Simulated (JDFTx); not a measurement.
**Run report: Na₂Te, geometry relaxation (part 1 of 2)**

Na₂Te (Fm-3m, 3 atoms in the cell), computed with Kohn-Sham DFT of a periodic cell, LDA, PseudoDojo-SR-LDA-0.4.1-standard, no spin polarisation (JDFTx 1.7.0 (patched build)).

The structure derives from an entry of the Crystallography Open Database.

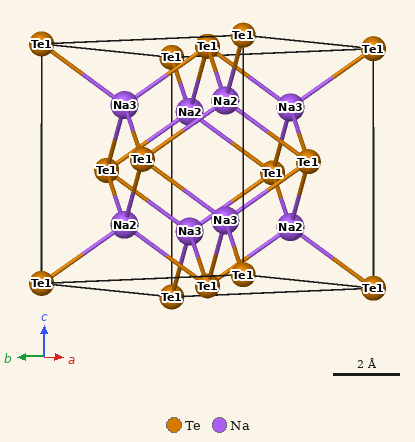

**Figure 1.** The input geometry (ball-and-stick view of the cell 4 times as large as that of the calculation, set on its symmetry axes, seen at an oblique angle; atoms are numbered from 1 in the order of the input). Near neighbours in the crystal (not all of them lie inside the picture): Te has 8 Na at 3.17 Å; Na has 4 Te at 3.17 Å.

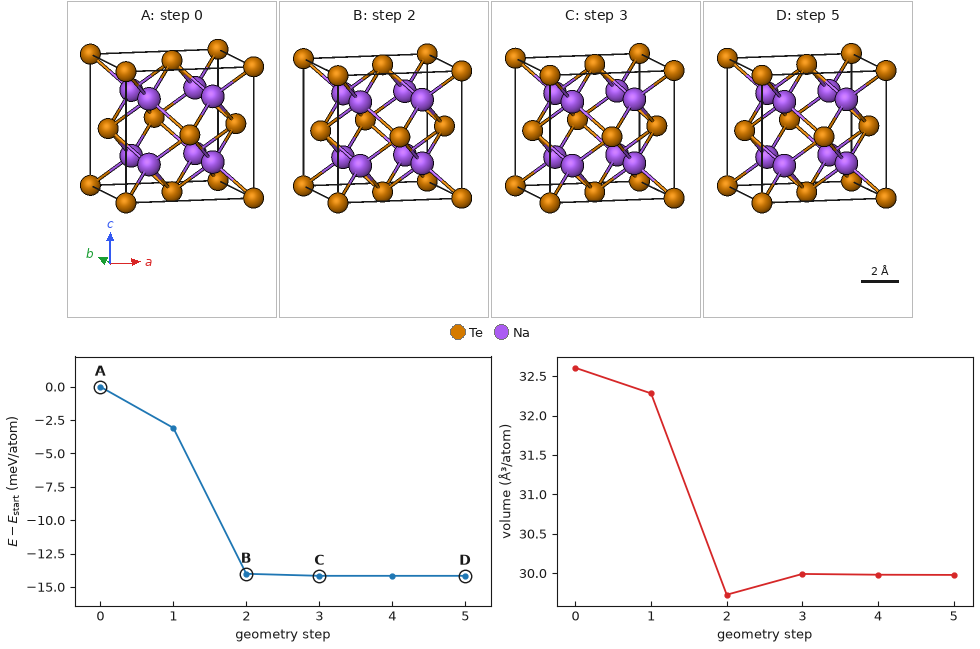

**Figure 2.** Frames of the relaxation (ball-and-stick view of the cell 4 times as large as that of the calculation, set on its symmetry axes, seen slightly off an axis) above the curves, on which the letters mark them (steps are counted from 0).

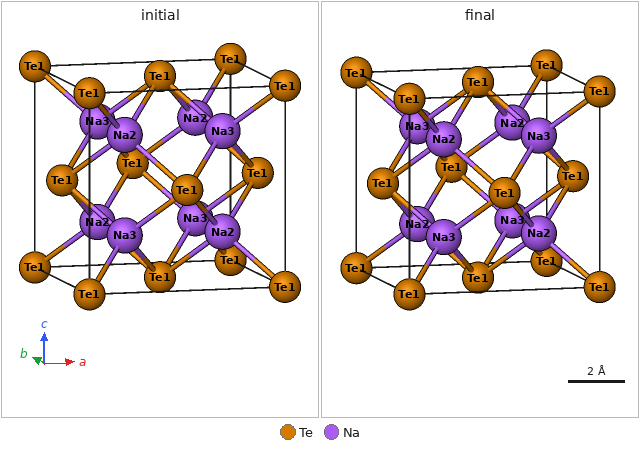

**Figure 3.** Before (left) and after (right) the relaxation, at one scale (ball-and-stick view of the cell 4 times as large as that of the calculation, set on its symmetry axes, seen slightly off an axis). After 5 geometry steps the energy has fallen by 14.2 meV per atom. All forces vanish by symmetry, so only the cell relaxes. No atom moves by more than 0.005 Å relative to the cell. The volume changes by −8.1 %, with a = b = c 7.314 → 7.112 Å (−2.8 %). Among the contacts that change: Te1–Na2 3.167 → 3.080 Å. The space group stays Fm-3m (No. 225). (Atoms are counted from 1 in the order of the input.)

The input and output of the run follow.

Input file
```
lattice \
    0.0000000000     3.6570000000     3.6570000000 \
    3.6570000000     0.0000000000     3.6570000000 \
    3.6570000000     3.6570000000     0.0000000000
latt-scale 1.889726124626 1.889726124626 1.889726124626
coords-type Lattice
ion Te     0.0000000000     0.0000000000     0.0000000000 1
ion Na     0.7500000000     0.7500000000     0.7500000000 1
ion Na     0.2500000000     0.2500000000     0.2500000000 1

ion-species pseudo/Te.upf
ion-species pseudo/Na.upf
elec-cutoff 44 352
elec-ex-corr lda-PW
kpoint-folding 6 6 6
elec-smearing Fermi 0.0018374661
elec-n-bands 24
electronic-SCF nIterations 100 energyDiffThreshold 1e-09
electronic-minimize nIterations 30 energyDiffThreshold 1e-7
forces-output-coords Cartesian
lattice-minimize nIterations 40 energyDiffThreshold 1e-6

dump-name run.$VAR
dump End Ecomponents EigStats BandEigs Kpoints Forces Stress ElecDensity Dtot KEdensity
```

Command:
```bash
jdftx -c 2 -i Na2Te.in -o Na2Te.out
```

The program's output
```
*************** JDFTx 1.7.0 (patched build) ***************

Input parsed successfully to the following command list (including defaults):
[... the input with its defaults ...]

---------- Setting up symmetries ----------

Found 48 point-group symmetries of the bravais lattice
Found 48 space-group symmetries with basis
Applied RMS atom displacement 0 bohrs to make symmetries exact.

---------- Initializing the Grid ----------
R =
[            0      6.91073      6.91073  ]
[      6.91073            0      6.91073  ]
[      6.91073      6.91073            0  ]
unit cell volume = 660.087
G =
[  -0.454596   0.454596   0.454596  ]
[   0.454596  -0.454596   0.454596  ]
[   0.454596   0.454596  -0.454596  ]
Minimum fftbox size, Smin = [  84  84  84  ]
Chosen fftbox size, S = [  84  84  84  ]

---------- Initializing tighter grid for wavefunction operations ----------
R =
[            0      6.91073      6.91073  ]
[      6.91073            0      6.91073  ]
[      6.91073      6.91073            0  ]
unit cell volume = 660.087
G =
[  -0.454596   0.454596   0.454596  ]
[   0.454596  -0.454596   0.454596  ]
[   0.454596   0.454596  -0.454596  ]
Minimum fftbox size, Smin = [  60  60  60  ]
Chosen fftbox size, S = [  60  60  60  ]

---------- Exchange Correlation functional ----------
Initalized Slater LDA exchange.
Initalized Perdew-Wang LDA correlation.

---------- Setting up pseudopotentials ----------
Width of ionic core gaussian charges (only for fluid interactions / plotting) set to 0

Reading pseudopotential file 'pseudo/Te.upf':
  'Te' pseudopotential, 'SLA  PW   NOGX NOGC' functional
  Generated using ONCVPSP code by D. R. Hamann
  16 valence electrons, 3 orbitals, 6 projectors, 1001 radial grid points, with lMax = 2
    4D    l: 2   occupation: 10.0   eigenvalue: -1.532468
    5S    l: 0   occupation:  2.0   eigenvalue: -0.564382
    5P    l: 1   occupation:  4.0   eigenvalue: -0.224579
  Core radius for overlap checks: 2.04 bohrs.

Reading pseudopotential file 'pseudo/Na.upf':
  'Na' pseudopotential, 'SLA  PW   NOGX NOGC' functional
  Generated using ONCVPSP code by D. R. Hamann
  9 valence electrons, 3 orbitals, 4 projectors, 1001 radial grid points, with lMax = 1
    2S    l: 0   occupation:  2.0   eigenvalue: -2.070187
    2P    l: 1   occupation:  6.0   eigenvalue: -1.059373
    3S    l: 0   occupation:  1.0   eigenvalue: -0.103610
  Core radius for overlap checks: 1.48 bohrs.

Initialized 2 species with 3 total atoms.

Folded 1 k-points by 6x6x6 to 216 k-points.

---------- Setting up k-points, bands, fillings ----------
Reduced to 16 k-points under symmetry.
Computing the number of bands and number of electrons
Calculating initial fillings.
nElectrons:  34.000000   nBands: 24   nStates: 16

----- Setting up reduced wavefunction bases (one per k-point) -----
average nbasis = 9201.495 , ideal nbasis = 9201.836

---------- Setting up ewald sum ----------
Optimum gaussian width for ewald sums = 2.933634 bohr.
Real space sum over 1331 unit cells with max indices [  5  5  5  ]
Reciprocal space sum over 3375 terms with max indices [  7  7  7  ]

---------- Allocating electronic variables ----------
Initializing wave functions:  linear combination of atomic orbitals
Note: number of bands (24) exceeds available atomic orbitals (19)
Te pseudo-atom occupations:   s ( 2 )  p ( 4 )  d ( 10 )
Na pseudo-atom occupations:   s ( 2 1 )  p ( 6 )
	FillingsUpdate:  mu: +0.174903190  nElectrons: 34.000000
LCAOMinimize: Iter:   0  F: -184.7310605174007492  |grad|_K:  2.639e-03  alpha:  1.000e+00
	FillingsUpdate:  mu: +0.152044216  nElectrons: 34.000000
LCAOMinimize: Iter:   1  F: -184.7528156807701123  |grad|_K:  5.671e-05  alpha:  6.074e-01  linmin: -1.676e-01  cgtest:  7.964e-01
LCAOMinimize: Encountered beta<0, resetting CG.
[... 4 lines of inner loops ...]
LCAOMinimize: Encountered beta<0, resetting CG.
	FillingsUpdate:  mu: +0.151599708  nElectrons: 34.000000
LCAOMinimize: Iter:   4  F: -184.7528253538573040  |grad|_K:  4.875e-08  alpha:  7.007e-01  linmin: -2.776e-03  cgtest:  1.230e-02
LCAOMinimize: Converged (|Delta F|<1.000000e-06 for 2 iters).

--------- Lattice Minimization ---------

-------- Electronic minimization -----------
Will mix electronic density at each iteration.
	FillingsUpdate:  mu: +0.151599708  nElectrons: 34.000000
	FillingsUpdate:  mu: +0.142570977  nElectrons: 34.000000
SCF: Cycle:  0   F: -184.778104326296756   dF: -2.528e-02   |Residual|: 7.166e-02   |deigs|: 9.495e-02
	FillingsUpdate:  mu: +0.134274382  nElectrons: 34.000000
SCF: Cycle:  1   F: -184.791305653664665   dF: -1.320e-02   |Residual|: 2.651e-02   |deigs|: 2.185e-02
	FillingsUpdate:  mu: +0.129402194  nElectrons: 34.000000
SCF: Cycle:  2   F: -184.793462361238170   dF: -2.157e-03   |Residual|: 3.691e-03   |deigs|: 1.233e-02
	FillingsUpdate:  mu: +0.129375301  nElectrons: 34.000000
SCF: Cycle:  3   F: -184.793464621912904   dF: -2.261e-06   |Residual|: 7.384e-04   |deigs|: 5.015e-04
	FillingsUpdate:  mu: +0.129322303  nElectrons: 34.000000
SCF: Cycle:  4   F: -184.793465262090422   dF: -6.402e-07   |Residual|: 3.740e-04   |deigs|: 1.761e-04
	FillingsUpdate:  mu: +0.129317629  nElectrons: 34.000000
SCF: Cycle:  5   F: -184.793465358491403   dF: -9.640e-08   |Residual|: 1.034e-04   |deigs|: 1.401e-04
	FillingsUpdate:  mu: +0.129319657  nElectrons: 34.000000
SCF: Cycle:  6   F: -184.793465373722967   dF: -1.523e-08   |Residual|: 4.775e-05   |deigs|: 4.797e-05
	FillingsUpdate:  mu: +0.129321790  nElectrons: 34.000000
SCF: Cycle:  7   F: -184.793465377930715   dF: -4.208e-09   |Residual|: 1.751e-05   |deigs|: 1.299e-04
	FillingsUpdate:  mu: +0.129324832  nElectrons: 34.000000
SCF: Cycle:  8   F: -184.793465379464777   dF: -1.534e-09   |Residual|: 1.031e-05   |deigs|: 7.718e-05
	FillingsUpdate:  mu: +0.129325065  nElectrons: 34.000000
SCF: Cycle:  9   F: -184.793465379708664   dF: -2.439e-10   |Residual|: 2.911e-06   |deigs|: 4.105e-05
	FillingsUpdate:  mu: +0.129325203  nElectrons: 34.000000
SCF: Cycle: 10   F: -184.793465379794810   dF: -8.615e-11   |Residual|: 9.315e-07   |deigs|: 1.269e-05
SCF: Converged (|Delta E|<1.000000e-09 for 2 iters).

Setting wave functions to eigenvectors of Hamiltonian
# Lattice vectors:
R =
[            0      6.91073      6.91073  ]
[      6.91073            0      6.91073  ]
[      6.91073      6.91073            0  ]
unit cell volume = 660.087

# Strain tensor in Cartesian coordinates:
[            0            0            0  ]
[            0            0            0  ]
[            0            0            0  ]

# Stress tensor in Cartesian coordinates [Eh/a0^3]:
[  5.45274e-05            0            0  ]
[            0  5.45274e-05            0  ]
[            0            0  5.45274e-05  ]

# Ionic positions in lattice coordinates:
ion Te   0.000000000000000   0.000000000000000   0.000000000000000 1
ion Na   0.750000000000000   0.750000000000000   0.750000000000000 1
ion Na   0.250000000000000   0.250000000000000   0.250000000000000 1

# Forces in Cartesian coordinates:
force Te   0.000000000000000  -0.000000000000000   0.000000000000000 1
force Na   0.000000000000000   0.000000000000000  -0.000000000000000 1
force Na   0.000000000000000   0.000000000000000  -0.000000000000000 1

# Energy components:
   Eewald =      -92.4260089248314785
       EH =       70.5495754004907383
     Eloc =     -190.1331830710867905
      Enl =      -58.5270395652928954
      Exc =      -37.6212844489863016
 Exc_core =       11.1682252700921172
       KE =      112.1962499598471794
-------------------------------------
     Etot =     -184.7934653797674400
       TS =        0.0000000000273588
-------------------------------------
        F =     -184.7934653797948101

LatticeMinimize: Iter:   0  F: -184.793465379794810  |grad|_K:  7.160e-03

#--- Lowdin population analysis ---
# oxidation-state Te -1.045
# oxidation-state Na +0.562 +0.562

-------- Electronic minimization -----------
Will mix electronic density at each iteration.
	FillingsUpdate:  mu: +0.129325203  nElectrons: 34.000000
	FillingsUpdate:  mu: +0.129715312  nElectrons: 34.000000
SCF: Cycle:  0   F: -184.793516133540805   dF: -2.045e-06   |Residual|: 2.034e-04   |deigs|: 1.135e-05
	FillingsUpdate:  mu: +0.129736538  nElectrons: 34.000000
SCF: Cycle:  1   F: -184.793516242940427   dF: -1.094e-07   |Residual|: 7.098e-05   |deigs|: 5.858e-05
	FillingsUpdate:  mu: +0.129748565  nElectrons: 34.000000
SCF: Cycle:  2   F: -184.793516259654552   dF: -1.671e-08   |Residual|: 1.960e-05   |deigs|: 3.237e-05
	FillingsUpdate:  mu: +0.129748602  nElectrons: 34.000000
SCF: Cycle:  3   F: -184.793516259958665   dF: -3.041e-10   |Residual|: 1.348e-05   |deigs|: 3.840e-06
	FillingsUpdate:  mu: +0.129749684  nElectrons: 34.000000
SCF: Cycle:  4   F: -184.793516260059221   dF: -1.006e-10   |Residual|: 3.079e-06   |deigs|: 3.695e-06
SCF: Converged (|Delta E|<1.000000e-09 for 2 iters).

Setting wave functions to eigenvectors of Hamiltonian
LatticeMinimize: 	Wolfe criterion not satisfied: alpha: 1  (E-E0)/|gdotd0|: -0.992499  gdotd/gdotd0: 0.983343 (taking cubic step)

-------- Electronic minimization -----------
Will mix electronic density at each iteration.
	FillingsUpdate:  mu: +0.129749684  nElectrons: 34.000000
	FillingsUpdate:  mu: +0.130531945  nElectrons: 34.000000
SCF: Cycle:  0   F: -184.793615263557740   dF: -8.300e-06   |Residual|: 4.017e-04   |deigs|: 2.563e-05
	FillingsUpdate:  mu: +0.130573433  nElectrons: 34.000000
SCF: Cycle:  1   F: -184.793615606326824   dF: -3.428e-07   |Residual|: 1.472e-04   |deigs|: 1.133e-04
	FillingsUpdate:  mu: +0.130599395  nElectrons: 34.000000
SCF: Cycle:  2   F: -184.793615673908533   dF: -6.758e-08   |Residual|: 4.249e-05   |deigs|: 7.012e-05
	FillingsUpdate:  mu: +0.130598760  nElectrons: 34.000000
SCF: Cycle:  3   F: -184.793615674675635   dF: -7.671e-10   |Residual|: 2.392e-05   |deigs|: 4.248e-06
	FillingsUpdate:  mu: +0.130600695  nElectrons: 34.000000
SCF: Cycle:  4   F: -184.793615674950672   dF: -2.750e-10   |Residual|: 5.496e-06   |deigs|: 2.231e-06
SCF: Converged (|Delta E|<1.000000e-09 for 2 iters).

Setting wave functions to eigenvectors of Hamiltonian
LatticeMinimize: 	Wolfe criterion not satisfied: alpha: 3  (E-E0)/|gdotd0|: -2.93174  gdotd/gdotd0: 0.951494 (taking cubic step)

-------- Electronic minimization -----------
Will mix electronic density at each iteration.
	FillingsUpdate:  mu: +0.130600695  nElectrons: 34.000000
	FillingsUpdate:  mu: +0.132175509  nElectrons: 34.000000
SCF: Cycle:  0   F: -184.793803417755583   dF: -3.339e-05   |Residual|: 8.038e-04   |deigs|: 8.890e-05
	FillingsUpdate:  mu: +0.132258293  nElectrons: 34.000000
SCF: Cycle:  1   F: -184.793804765169426   dF: -1.347e-06   |Residual|: 2.945e-04   |deigs|: 2.260e-04
	FillingsUpdate:  mu: +0.132310203  nElectrons: 34.000000
SCF: Cycle:  2   F: -184.793805033827425   dF: -2.687e-07   |Residual|: 8.535e-05   |deigs|: 1.405e-04
	FillingsUpdate:  mu: +0.132308956  nElectrons: 34.000000
SCF: Cycle:  3   F: -184.793805036952818   dF: -3.125e-09   |Residual|: 4.741e-05   |deigs|: 8.102e-06
	FillingsUpdate:  mu: +0.132312715  nElectrons: 34.000000
SCF: Cycle:  4   F: -184.793805038132064   dF: -1.179e-09   |Residual|: 1.091e-05   |deigs|: 3.728e-06
	FillingsUpdate:  mu: +0.132311834  nElectrons: 34.000000
SCF: Cycle:  5   F: -184.793805038321608   dF: -1.895e-10   |Residual|: 6.576e-06   |deigs|: 2.611e-06
	FillingsUpdate:  mu: +0.132312138  nElectrons: 34.000000
SCF: Cycle:  6   F: -184.793805038394652   dF: -7.304e-11   |Residual|: 1.803e-06   |deigs|: 2.287e-06
SCF: Converged (|Delta E|<1.000000e-09 for 2 iters).

Setting wave functions to eigenvectors of Hamiltonian
# Lattice vectors:
R =
[            0      6.88778      6.88778  ]
[      6.88778            0      6.88778  ]
[      6.88778      6.88778            0  ]
unit cell volume = 653.534

# Strain tensor in Cartesian coordinates:
[  -0.00332022            0            0  ]
[            0  -0.00332022            0  ]
[            0            0  -0.00332022  ]

# Stress tensor in Cartesian coordinates [Eh/a0^3]:
[  4.91272e-05            0            0  ]
[            0  4.91272e-05            0  ]
[            0            0  4.91272e-05  ]

# Ionic positions in lattice coordinates:
ion Te  -0.000000000000000   0.000000000000000  -0.000000000000000 1
ion Na   0.750000000000000   0.750000000000000   0.750000000000000 1
ion Na   0.250000000000000   0.250000000000000   0.250000000000000 1

# Forces in Cartesian coordinates:
force Te   0.000000000000000   0.000000000000000  -0.000000000000000 1
force Na  -0.000000000000000   0.000000000000000  -0.000000000000000 1
force Na  -0.000000000000000   0.000000000000000   0.000000000000000 1
```
